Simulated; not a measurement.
## Geometry relaxation of SnSe (part 2 of 2)

Continued. System: SnSe (Fm-3m, 2 atoms in the cell). Method: DFT PBE+D3(BJ), scalar-relativistic, plane waves, PAW, no spin polarisation; cutoff 420 eV, 10×10×10 k-mesh, fixed occupations. The structure derives from an entry of the Crystallography Open Database. It belongs to a series of runs on one base structure; here: relaxed at 4 GPa.

Geometry of the input (Å; fractional positions):
```
0.0000  2.9883  2.9883
2.9883  0.0000  2.9883
2.9883  2.9883  0.0000
Sn 0.0000  0.0000  0.0000
Se 0.5000  0.5000  0.5000
```

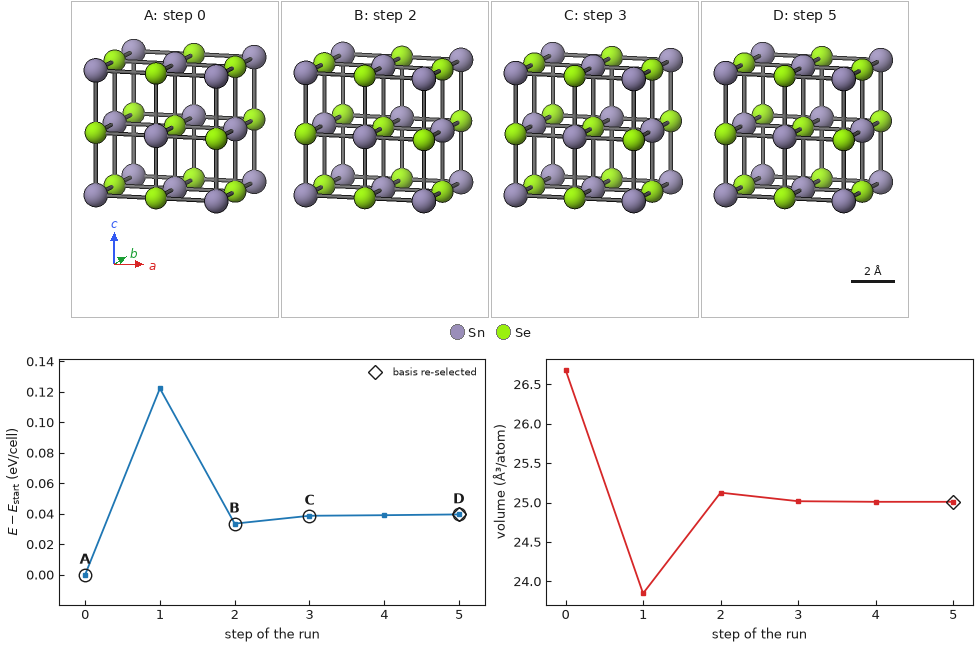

Figure 1. Frames of the relaxation (ball-and-stick view of the cell 4 times as large as that of the calculation, set on its symmetry axes, seen slightly off an axis) above the curves, on which the letters mark them (the first geometry is step 0 here and step 1 in the log).

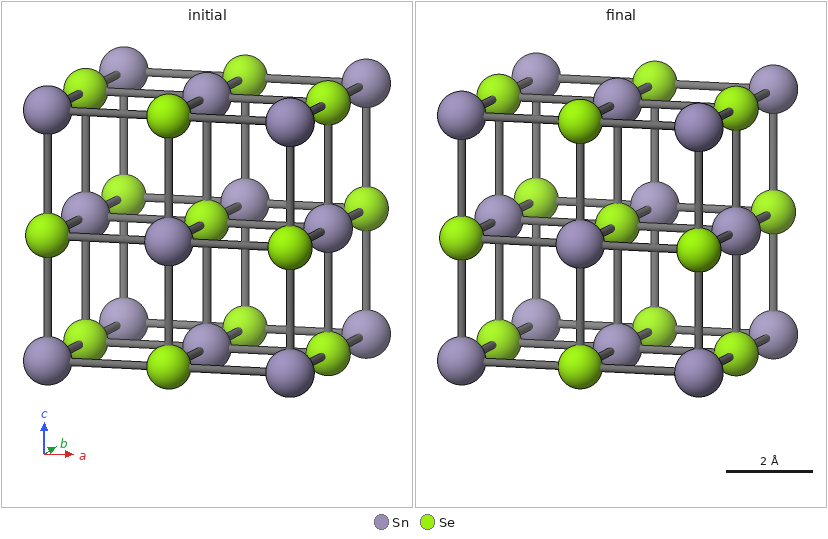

Figure 2. Before (left) and after (right) the relaxation, at one scale (ball-and-stick view of the cell 4 times as large as that of the calculation, set on its symmetry axes, seen slightly off an axis). No atom moves by more than 0.005 Å relative to the cell. The volume changes by −6.3 %, with a = b = c 5.977 → 5.849 Å (−2.1 %). Distances before and after: Sn1–Se2 2.988 → 2.924 Å. The space group stays Fm-3m (No. 225). Over 4 geometry steps the energy rises by 39.1 meV per cell of the calculation. With the target pressure of 4 GPa, the enthalpy E + pV changes by −44.6 meV per cell of the calculation. All forces vanish by symmetry, so only the cell relaxes. The pressure goes from 0.01 to 4.00 GPa. A last SCF at the same geometry on a re-selected plane-wave basis shifts the energy by +0.5 meV per cell of the calculation. (Atoms are counted from 1 in the order of the input.)

```
basis re-selected at this cell: Δ(F+E_penalty+E_count) = +5.169e-4 eV, ΔP = -0.001 GPa vs the last step (what re-selecting the basis moved, of the pressure what is left beyond the Pulay correction that the steps carried, after the strain that the cell walked since its last selection, with what the two solves' SCF thresholds leave and, on support functions, any second-order correction that the steps lacked; it is no measure of the basis error at this ecutwfc). This SCF's stress stands 1.36e-3 GPa from its target on what of the cell is left free (relax.cell.stress_tol is 2.00e-2 GPa) and its largest allowed force component is 1.33e-30 eV/Å (relax.f_tol is 1.00e-3 eV/Å): within both
SCF converged after 6 iterations
Free energy (F): -11494.826943 eV
Harris-Foulkes:  -11494.826943 eV  (|F-HF|=0.00e0)
Internal energy: -11494.826943 eV  (E = F + TS)
E sigma→0 (E₀):  -11494.826943 eV
Fermi energy:    10.492974 eV
--- Per-component energies (eV) ---
  E_band       = -442.121701
  E_kinetic    = 305.721166
  E_local      = -3180.438909  (includes V_loc(G=0)·N_el)
  E_nonlocal   = -628.435286
  E_hartree    = 1694.021437
  E_xc         = -488.776210
  E_vxc        = -196.453612  (∫ρ·V_xc dr)
  E_paw        = -6044.086976  (= ΣΔE_a)
  E_vpaw       = -130.557293  (= ΣTr[D̂ρ^β])
  E_aug_tail   = -0.000604  (compensation charges beyond the density's cutoff)
  E_ewald      = -3152.059069
  E_disp       = -0.772492  (pairwise vdW)
  E_smearing   = -0.000000  (= −TS)
  E_closure    = 0.000000  (closes the sum)
  Σ components = -11494.826943   (vs F -11494.826943, Δ=0.00e0)
--- Forces (eV/Å), atoms counted from 1 ---
  atom   1  Sn    -0.00000000     0.00000000    -0.00000000
  atom   2  Se     0.00000000     0.00000000     0.00000000
  max |Σ_I F_I| component: 2.33e-30 eV/Å
--- Stress (GPa, compression-positive) ---
        3.998639      -0.000000      -0.000000
       -0.000000       3.998639       0.000000
       -0.000000       0.000000       3.998639
  P = ⅓ Tr σ = 3.9986 GPa (39.986 kbar)
--- Band table (eV; the first three rows and the last of 47) ---
  k-point 0: bands = ["-37.5042", "-37.5042", "-37.5020", "-37.5020", "-37.5020", "-11.2101", "-11.2101", "-11.2089", "-11.2089", "-11.2089", "-4.0955", "5.6301", "7.9492", "7.9492", "7.9492", "15.0465", "15.0465", "15.0465", "16.1557"]
  k-point 1: bands = ["-37.5042", "-37.5042", "-37.5020", "-37.5020", "-37.5020", "-11.2111", "-11.2111", "-11.2086", "-11.2073", "-11.2073", "-4.0131", "5.0667", "7.9620", "7.9620", "8.4141", "14.3287", "14.4323", "14.4323", "16.1951"]
  k-point 2: bands = ["-37.5042", "-37.5042", "-37.5020", "-37.5019", "-37.5019", "-11.2143", "-11.2143", "-11.2078", "-11.2027", "-11.2027", "-3.7790", "4.0123", "8.0057", "8.0057", "9.1711", "13.2199", "13.3860", "13.3860", "16.3184"]
  k-point 46: bands = ["-37.5043", "-37.5042", "-37.5019", "-37.5018", "-37.5017", "-11.2435", "-11.2081", "-11.2068", "-11.1961", "-11.1836", "-2.5662", "3.2928", "4.8605", "5.4592", "9.1266", "12.5251", "14.7084", "15.8465", "17.3048"]
--- Relaxed structure (5 steps of the walk, 5 accepted, 1 SCFs on fresh bases) ---
  F+E_penalty+E_count = -11494.82694327 eV   max|allowed force component| = 1.331e-30 eV/Å   (the final SCF, on the basis selected at the relaxed cell)
  cell:  # Å, volume = 50.0180 Å³
    - [-3.861336614897747e-35, 2.9243683633682047, 2.9243683633682047]
    - [2.9243683633682047, 2.1227414168949695e-34, 2.9243683633682047]
    - [2.9243683633682047, 2.9243683633682047, -1.822191148820319e-34]
  atoms:
    - { symbol: Sn, position: [1.8045987337687607e-33, -1.0741659129575996e-33, -9.022993668843855e-34] }
    - { symbol: Se, position: [0.5, 0.5, 0.5] }
```

**Trajectory as extended XYZ (Å, eV, eV/Å), 6 frames, from step=1 to step=6**
```
2
Lattice="0.0000 2.9883 2.9883 2.9883 0.0000 2.9883 2.9883 2.9883 0.0000" Properties=species:S:1:pos:R:3:forces:R:3 step=1 energy=-11494.86655 pressure_GPa=0.01
Sn    0.0000    0.0000    0.0000    0.0000   0.0000   0.0000
Se    2.9883    2.9883    2.9883    0.0000   0.0000   0.0000
2
Lattice="0.0000 2.8784 2.8784 2.8784 0.0000 2.8784 2.8784 2.8784 0.0000" Properties=species:S:1:pos:R:3:forces:R:3 step=2 energy=-11494.74428 pressure_GPa=7.66
Sn    0.0000    0.0000    0.0000    0.0000   0.0000   0.0000
Se    2.8784    2.8784    2.8784    0.0000   0.0000   0.0000
2
Lattice="0.0000 2.9289 2.9289 2.9289 0.0000 2.9289 2.9289 2.9289 0.0000" Properties=species:S:1:pos:R:3:forces:R:3 step=3 energy=-11494.83300 pressure_GPa=3.68
Sn    0.0000    0.0000    0.0000    0.0000   0.0000   0.0000
Se    2.9289    2.9289    2.9289    0.0000   0.0000   0.0000
2
Lattice="0.0000 2.9247 2.9247 2.9247 0.0000 2.9247 2.9247 2.9247 0.0000" Properties=species:S:1:pos:R:3:forces:R:3 step=4 energy=-11494.82784 pressure_GPa=3.98
Sn    0.0000    0.0000    0.0000    0.0000   0.0000   0.0000
Se    2.9247    2.9247    2.9247    0.0000   0.0000   0.0000
2
Lattice="0.0000 2.9244 2.9244 2.9244 0.0000 2.9244 2.9244 2.9244 0.0000" Properties=species:S:1:pos:R:3:forces:R:3 step=5 energy=-11494.82746 pressure_GPa=4.00
Sn    0.0000    0.0000    0.0000    0.0000   0.0000   0.0000
Se    2.9244    2.9244    2.9244    0.0000   0.0000   0.0000
2
Lattice="0.0000 2.9244 2.9244 2.9244 0.0000 2.9244 2.9244 2.9244 0.0000" Properties=species:S:1:pos:R:3:forces:R:3 step=6 energy=-11494.82694 pressure_GPa=4.00
Sn    0.0000    0.0000    0.0000    0.0000   0.0000   0.0000
Se    2.9244    2.9244    2.9244    0.0000   0.0000   0.0000
```

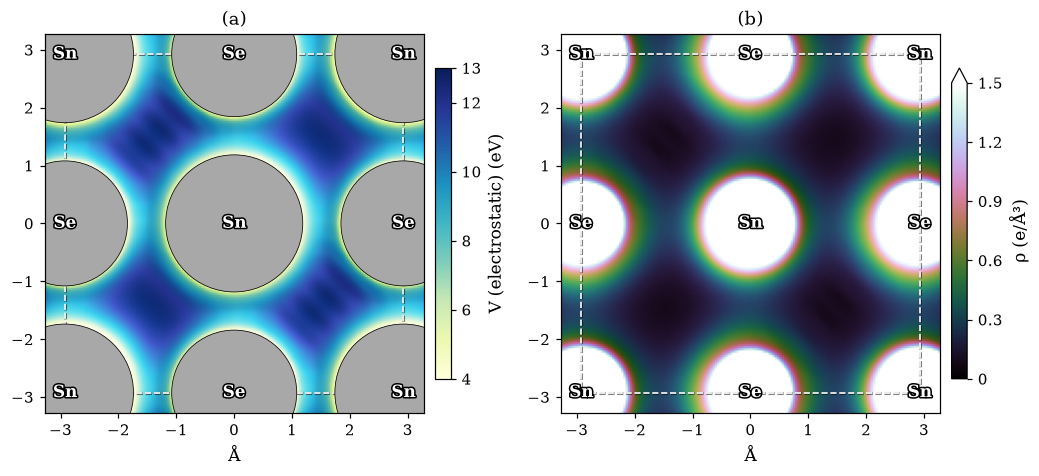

Figure 3. (a) electrostatic potential energy of an electron; (b) valence electron density on the (010) plane of the conventional cell. Grey discs, where drawn, cover atomic cores. Sn–Se (2.92 Å): ρ is about 0.26 e/Å³ halfway. Away from the nuclei the density in this plane falls to 0.06 e/Å³ at its lowest. Outside the cores the potential energy rises away from the atoms and is highest about 1.9 Å from the nearest atoms; outside the discs it spans about 8 eV, and its zero is arbitrary. The fields are those of the smooth PAW valence density.

The PBE+D3(BJ) cell relaxation behind this (2 atoms in its input) took 20 s of wall time on one thread of Intel Xeon Platinum 8259CL (Skylake/Cascade Lake), with a peak memory of 0.43 GiB. The command was `dft run input.yaml --threads 1 --pin off --max-ram 3072MiB --backend cpu --events-out ev --progress --plain --runs-dir out`. The host was shared, so the time is rough. The program was a development build.
